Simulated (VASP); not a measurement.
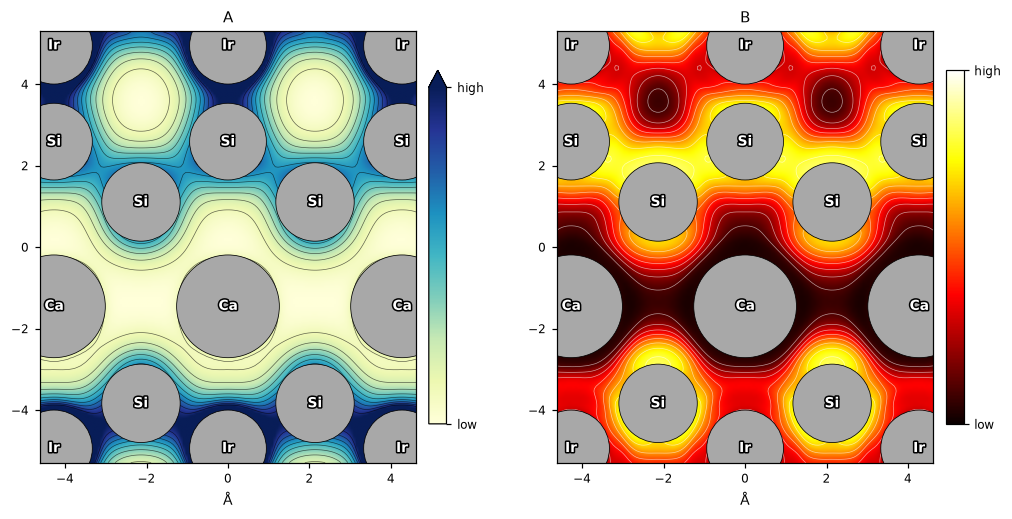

CaSi3Ir: 2 fields on the (100) plane of the conventional cell, with unlabelled colour scales. Grey discs cover the atomic cores.

Space group I4mm; a structure from a database of computed crystals, not necessarily the ambient phase; changed on purpose from its base cell (strain = 0.02); computed pressure about −3 GPa in this cell.

Theory: Kohn-Sham DFT of a periodic cell, PBE, VASP PAW PBE potentials, recommended in VASP 6.6.1.

```
CELL_PARAMETERS angstrom
4.27279 0.00000 0.00000
0.00000 4.27279 0.00000
0.00000 0.00000 9.88656
ATOMIC_POSITIONS crystal
Ir 0.00000 0.00000 0.64712
Ir 0.50000 0.50000 0.14712
Ca 0.00000 0.00000 0.99997
Ca 0.50000 0.50000 0.49997
Si 0.00000 0.50000 0.25904
Si 0.50000 0.00000 0.75904
Si 0.50000 0.00000 0.25904
Si 0.00000 0.50000 0.75904
Si 0.00000 0.00000 0.40895
Si 0.50000 0.50000 0.90895
```

### Which field does each panel show? The fields are: electron localisation function and valence pseudo-density.

Panel A: valence pseudo-density. Panel B: electron localisation function. From the grid: Si–Ir (2.35 Å): the density is about 0.64 e/Å³ at the midpoint; the ELF peaks at about 0.80 in the valence shell of Si, 0.8 Å from its nucleus, and is about 0.55 at the midpoint. Si–Ir (2.41 Å): ρ at the midpoint is about 0.61 e/Å³; the ELF peaks at about 0.80 in the valence shell of Si, 0.8 Å from its nucleus, and is about 0.60 at the midpoint.

Run time: the PBE single point behind this (5 atoms in its input) took 91 s of wall time on one MPI rank of Intel Xeon 6975P-C (Granite Rapids). Launch command: `mpirun -np 1 vasp_std > vasp.out`. The host was shared, so the time is rough.
